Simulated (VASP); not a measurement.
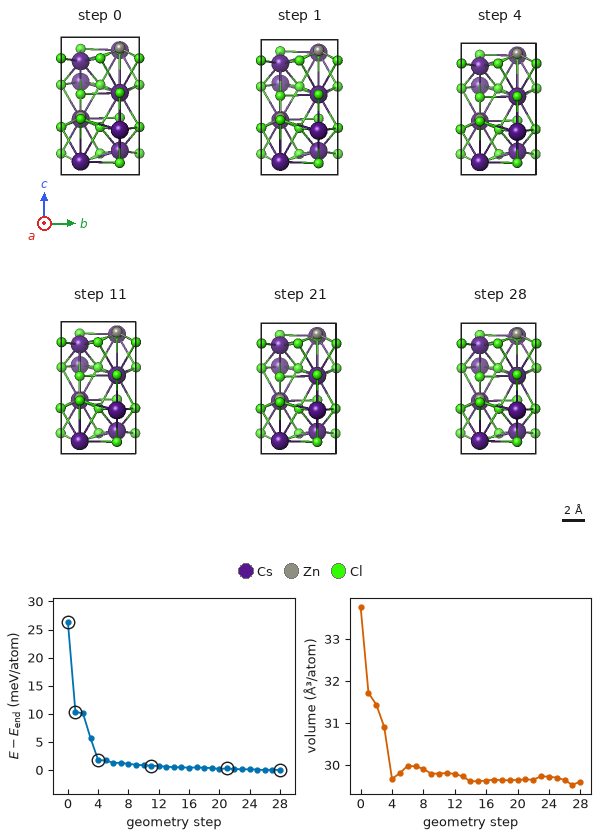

Frames of a relaxation of crystalline Cs$_{2}$ZnCl$_{4}$ (set up in Pnma), marked on the history of the run. The picture is a ball-and-stick view of the cell of the calculation, seen along the a axis.

The run lets cell and atoms move.

Level of theory: Kohn-Sham DFT of a periodic cell, LDA, VASP PAW LDA potentials, recommended in VASP.

Input file:
```
SYSTEM = Cs2ZnCl4
  PREC = Accurate
  ENCUT = 600
  EDIFF = 1E-6
  ISMEAR = 0
  SIGMA = 0.03
  LREAL = Auto
  LASPH = .TRUE.
  NELM = 80
  ALGO = Normal
  ISIF = 3
  LWAVE = .FALSE.
  LCHARG = .FALSE.
  IBRION = 2
  NSW = 90
  EDIFFG = -0.01
```

Launched with:
```bash
cat potpaw_LDA.64/Cs_sv/POTCAR potpaw_LDA.64/Zn/POTCAR potpaw_LDA.64/Cl/POTCAR > POTCAR
mpirun -np 8 vasp_std > vasp.out
```

> What happens along the run?

The run was cut off at its time limit before it had confirmed the relaxation, so the last structure need not be the relaxed one. After 28 geometry steps the energy has fallen by 26.4 meV per atom. The largest force component goes from 0.22 to 0.026 eV/Å. Pressure: −2.03 GPa at the start and 0.00 GPa at the end. The largest moves relative to the cell, 0.14 Å, are those of Cl atoms. Largest moves by element: Cl 0.14 Å, Cs 0.09 Å, Zn 0.04 Å. Cell: a 9.791 → 9.477 Å (−3.2 %), b 7.413 → 7.081 Å (−4.5 %), c 13.027 → 12.354 Å (−5.2 %). Volume −12.3 %. Some distances before and after: Cl–Cs 4.243 → 3.862 Å, Cl–Cs 3.853 → 3.628 Å, Cl–Cs 4.175 → 3.994 Å, Cl–Cs 3.672 → 3.505 Å. Among the angles between lasting bonds that change: Cs–Cl–Cs 148.3° → 154.8°, Cs–Cl–Zn 174.5° → 170.0°, Cs–Cl–Cs 105.8° → 102.4°. The space group stays Pnma (No. 62). The volume changes by over a tenth within one run on a fixed set of plane waves, so the end point should be relaxed again from the new cell. From step 0 to 1: volume −6.1 %, energy −16.1 meV per atom. From step 1 to 4: Cl atoms move most (0.07 Å), volume −6.4 %, energy −8.6 meV per atom. From step 4 to 11: Cs atoms move most (0.05 Å), volume +0.5 %, energy −1.0 meV per atom. From step 11 to 21: Cl atoms move most (0.10 Å), volume −0.5 %, energy −0.5 meV per atom. From step 21 to 28: Cs atoms move most (0.02 Å), volume −0.2 %, energy −0.3 meV per atom.

```csv
step,"E − E(0), meV/atom","largest force component, eV/Å","pressure, GPa","volume, Å³/atom"
0,0.00,0.2232,-2.03,33.766
1,-16.06,0.3492,-0.44,31.715
2,-16.28,0.4408,-0.15,31.440
3,-20.72,0.3119,-0.09,30.911
4,-24.61,0.1068,0.22,29.670
5,-24.68,0.1265,0.16,29.808
6,-25.10,0.0831,-0.13,29.983
7,-25.10,0.0838,-0.08,29.966
8,-25.28,0.0689,-0.03,29.911
9,-25.43,0.0665,0.08,29.793
10,-25.53,0.0470,0.04,29.798
11,-25.61,0.0531,-0.03,29.809
12,-25.67,0.0479,-0.02,29.789
13,-25.79,0.0397,0.01,29.729
14,-25.85,0.0648,0.07,29.610
15,-25.90,0.0485,0.05,29.617
16,-25.95,0.0560,0.01,29.629
17,-25.92,0.1032,-0.05,29.653
18,-25.96,0.0715,0.00,29.637
19,-26.03,0.0568,0.01,29.639
20,-26.17,0.0264,0.03,29.646
21,-26.09,0.0723,0.09,29.658
22,-26.20,0.0331,0.06,29.650
23,-26.25,0.0311,-0.07,29.732
24,-26.25,0.0299,-0.05,29.723
25,-26.30,0.0220,-0.03,29.700
26,-26.38,0.0191,-0.01,29.642
27,-26.32,0.0504,0.05,29.526
28,-26.39,0.0261,0.00,29.607
```

The LDA cell relaxation behind this (28 atoms in its input) was stopped at its time limit after 2.5 h of wall time on 8 MPI ranks of AMD EPYC 9R45 (Zen 5). The host was shared with other jobs, which can slow a run.
